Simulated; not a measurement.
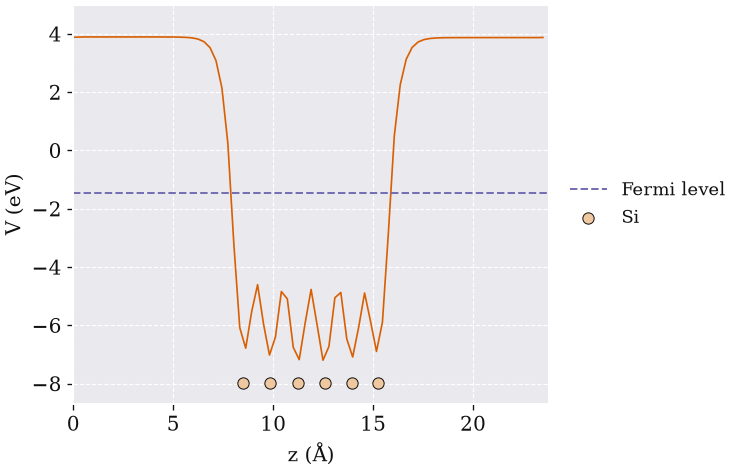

Plane-averaged electrostatic potential energy of an electron across the slab; circles at the bottom mark the heights of the atoms (positions after relaxation).

This input was run:

```
crystal:
  lattice:
    - [3.8417168286, 0.0, 0.0]
    - [0.0, 3.8417168286, 0.0]
    - [0.0, 0.0, 23.7912600522]
  atoms:
    - { symbol: Si, position: [0.0, 0.5, 0.357274057] }
    - { symbol: Si, position: [0.0, 0.0, 0.4143644342] }
    - { symbol: Si, position: [0.5, 0.0, 0.4714548114] }
    - { symbol: Si, position: [0.5, 0.5, 0.5285451886] }
    - { symbol: Si, position: [0.0, 0.5, 0.5856355658] }
    - { symbol: Si, position: [0.0, 0.0, 0.642725943] }
basis:
  ecutwfc: 420
kpoints:
  mp_grid: { grid: [8, 8, 1] }
hamiltonian:
  xc: pbesol
scf:
  occupations: { method: gaussian, width: 0.05 }
output:
  forces: true
  eigenvalues: true
relax:
  adjacent_minimum: "off"
  f_tol: 0.03
  max_steps: 70
  constraints: [{ sites: [0, 1, 2] }]
efield:
  axis: 3
  dipole_correction: true
  ramp_width: 0.04
```

Command:
```bash
dft run input.yaml --threads 2 --pin off --max-ram 5120MiB --backend cpu --events-out ev --progress --plain --runs-dir out
```

Q: What is the work function?

A: The work function is 5.33 eV on the top face and 5.35 eV on the bottom face. The two vacuum levels nearly agree, so the slab has next to no dipole along its normal.

Q: How thick are slab and vacuum?

A: The outermost atoms are 6.8 Å apart, which leaves 17.0 Å of vacuum in a cell 23.8 Å high.
